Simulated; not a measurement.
Input

```
crystal:
  lattice:
    - [3.8895909417, 0.0, 0.0]
    - [0.0, 3.8895909417, 0.0]
    - [0.0, 0.0, 3.8895909417]
  atoms:
    - { symbol: Cd, position: [0.5, 0.5, 0.5] }
    - { symbol: Ni, position: [0.5, 0.0, 0.0] }
    - { symbol: Ni, position: [0.0, 0.5, 0.0] }
    - { symbol: Ni, position: [0.0, 0.0, 0.5] }
    - { symbol: C, position: [0.0, 0.0, 0.0] }
basis:
  ecutwfc: 420
kpoints:
  mp_grid: { grid: [10, 10, 10] }
hamiltonian:
  xc: pbe
scf:
  occupations: { method: gaussian, width: 0.1 }
output:
  forces: true
  stress: true
  eigenvalues: true
  populations: true
  write_density: true
  write_potential: true
  elf: true
  volumetric_format: npy
```

Run with:

```sh
dft run input.yaml --threads 1 --pin off --max-ram 2560MiB --backend cpu --events-out ev --progress --plain --runs-dir out
```

Below, planes, directions and counts refer to the conventional cell (a = 3.89 Å, b = 3.89 Å, c = 3.89 Å, α = 90.00°, β = 90.00°, γ = 90.00°).

Space group Pm-3m; a structure from a database of computed crystals, not necessarily the ambient phase; changed on purpose from its base cell (strained, and its atoms moved where the space group lets them); computed pressure about −4 GPa in this cell; computed without spin polarisation.

The calculation used DFT PBE, scalar-relativistic, plane waves, PAW.

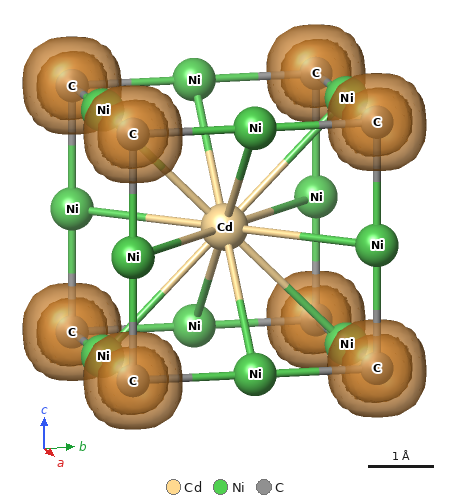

CdNi3C. Isosurface of the ELF at 0.7 (orange), seen slightly off an axis. Only the valence region is drawn (cores and ρ < 0.01 e/Å³ removed). Sticks mark near contacts.

Describe the localisation domains.

Answer. The surface consists of one region wrapped around C (its valence shell), counted in one cell of 5 atoms. Regions shared between cells count once. Along the contacts the grid gives the following. Ni–C (1.94 Å): the ELF peaks at about 0.75 in the valence shell of C, 0.6 Å from its nucleus, and is about 0.30 at the midpoint. Cd–Ni (2.75 Å): the ELF is about 0.20 at the midpoint; no shared electron pair shows on this line.

Timing: the PBE single point behind this (5 atoms in its input) took 4.9 s of wall time on one thread of Intel Xeon 6975P-C (Granite Rapids), with a peak memory of 0.54 GiB. The host was shared, and the program was a development build.
